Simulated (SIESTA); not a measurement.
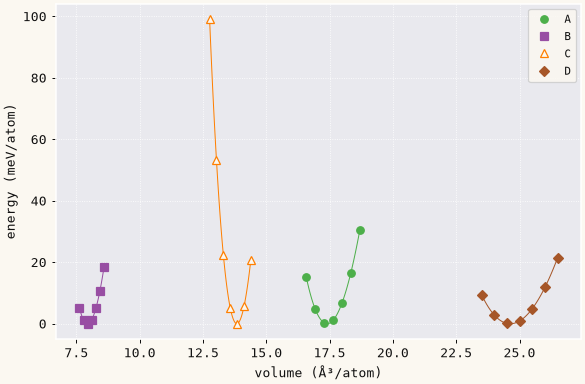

Plotted: energy against volume, with one curve for each element, for Be, Ru, Sc and Ti (all in space group P6_3/mmc (No. 194)). The labels are replaced by letters.

Computed with SIESTA 5.4.2: DFT in numerical atomic orbitals with pseudopotentials, no spin polarisation; energies at scaled volumes of the given cell, shape and fractions fixed, counted from the fit's minimum, third-order Birch-Murnaghan fit. Level: PBE.

- occupations: Fermi–Dirac
- smearing width: 0.05 eV

Which letter stands for which compound?

A: Ti; B: Be; C: Ru; D: Sc.

Keep in mind: basis without polarisation orbitals (Ru); mulliken charges mean little with such far-reaching orbitals (Ti, Be, Sc); short basis over semicore shells (Be); the atomic fractions, and in a volume scan the shape, are frozen while scaling, which makes layered, chain and framework solids too stiff.

Cost: 4 timed runs behind this (PBE equation of state; inputs of 2 atoms) took 4.6 to 22 min of wall time each, on one thread of various Arm Neoverse and Intel Xeon processors. The hosts were shared, so the times are rough.
